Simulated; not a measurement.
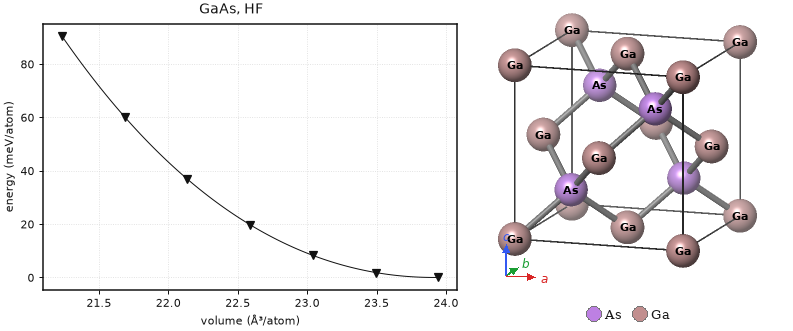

Caption: Energy against volume for GaAs, space group F-43m (No. 216). The conventional cell is drawn beside the plot.

A third-order Birch–Murnaghan fit gives V0 = 23.91 Å³/atom, B0 = 77.8 GPa and B′ = 4.4. The energy falls from 90.44 meV/atom at volume 21.23 Å³/atom to 0.00 meV/atom at 23.95 Å³/atom.

How it was computed, with an electronic-structure code: plane-wave Hartree-Fock, no spin polarisation; energies at scaled volumes of the given cell, shape and fractions fixed, counted from the fit's minimum, third-order Birch-Murnaghan fit. Level: HF.

```tsv
setting	value
k mesh	4×4×4
occupations	Fermi–Dirac
smearing width	0.05 eV
potentials	built-in PAW
wave cutoff	420 eV
density cutoff	1680 eV
```

Cell as given: a = 3.998 Å, b = 3.998 Å, c = 3.998 Å, α = 60.00°, β = 60.00°, γ = 60.00°; 2 atoms.

Caveats: coarse k mesh; the fit and the printed pressures may not fully agree, or the minimum may lie near the end of the range; the functional was run on potentials made for another functional.

The HF equation of state behind this (2 atoms in its input) took 74 s of wall time on 2 threads of Arm Neoverse V2. The host was shared, and the program was a development build.
